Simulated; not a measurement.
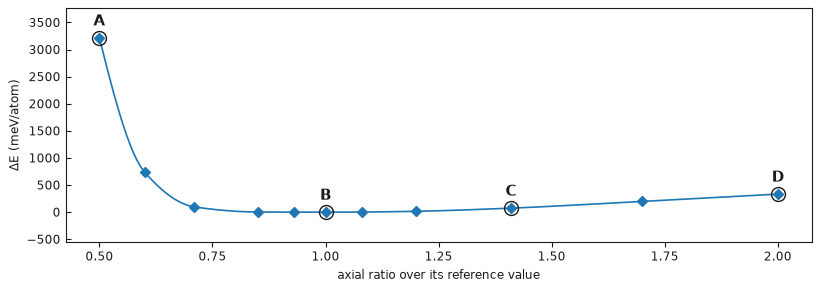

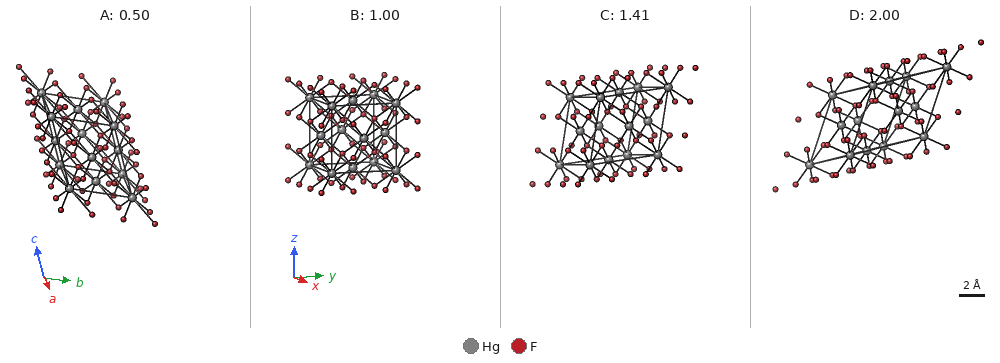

Energy scan for solid HgF₂ (Fm-3m), in which the ratio of the cell's length along [111] to its lengths across, counted as 1 for the reference, is changed at fixed volume (a trigonal path), with the atoms kept at their fractional coordinates. x, y and z are the Cartesian axes of the input. The lettered frames are marked on the plot. Style: ball-and-stick. Shown: the conventional cell (4 times the calculation's cell), slightly off an axis. Lengths and directions refer to the drawn axes.

The calculation used an electronic-structure code, DFT LDA, scalar-relativistic, plane waves, PAW. Settings: plane-wave cutoff 420 eV; k-point mesh 10 × 10 × 10; occupations gaussian; smearing width 0.05 eV; no spin polarisation. Energies (free energies at the smearing named) are counted from the cell as listed in its source, which wasn't relaxed.

Read off the main features of the energy profile.

Of the computed points the lowest is at the relative ratio 1.00, 0 meV/atom. The unrelaxed reference is under a pressure of −5.0 GPa. The distortion takes the space group from Fm-3m to R-3m. At the relative ratio 2.00 the cell of the drawing goes a 5.540 → 6.218 Å, b 5.540 → 6.218 Å, c 5.540 → 6.218 Å, α 90.0° → 60.0°, β 90.0° → 60.0°, γ 90.0° → 60.0°.

The computed points:

| axial ratio over its reference value | ΔE (meV/atom) |
| --- | --- |
| 0.50 | 3215 |
| 0.60 | 737 |
| 0.71 | 97 |
| 0.85 | 3 |
| 0.93 | 1 |
| 1.00 | 0 |
| 1.08 | 2 |
| 1.20 | 16 |
| 1.41 | 74 |
| 1.70 | 199 |
| 2.00 | 333 |

Timing: 11 of the runs behind this (LDA single point; inputs of 3 atoms) took 2.8 to 7 s of wall time each (median 4.8 s), on one thread of Arm Neoverse V1. Launch command: `dft run input.yaml --threads 1 --pin off --max-ram 2560MiB --backend cpu --events-out ev --progress --plain --runs-dir out`. The hosts were shared, so the times are rough. The program was a development build.
